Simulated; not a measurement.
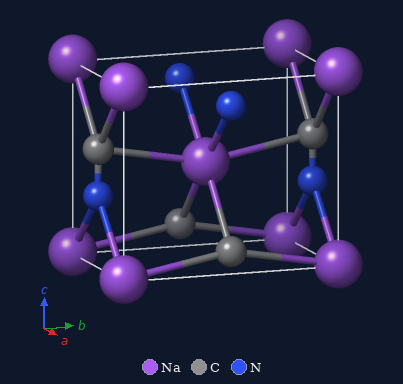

Drawn in the ball-and-stick manner and seen slightly off an axis. The edges of the conventional unit cell are marked.

Bond cut-offs: C–N up to 1.71 Å, C–Na up to 3.15 Å, N–Na up to 3.08 Å (cut-off distances).

> Count the atoms and give the formula.

NaCN. The cell holds 2 Na, 2 C, 2 N, counting shared atoms by their share.

> To which lattice type does it belong?

Body-centred orthorhombic.

> Identify the space group.

Imm2 (No. 44), with Na on 2a, C on 2b and N on 2b.

The starting point was a structure listed in the Materials Project. Earlier steps of the study may have refined or changed the cell and positions. It went into a calculation with the program.

At this level of theory the cell isn't at rest (stretched, at -11 GPa and force components up to 7.4 eV/Å), so its distances can differ from those at equilibrium, the more so the softer the solid.

Time and hardware: the PBE+D3(BJ) single point behind this (3 atoms in its input) took 13 s (wall time) on one thread (processor not recorded). The program was a development build.
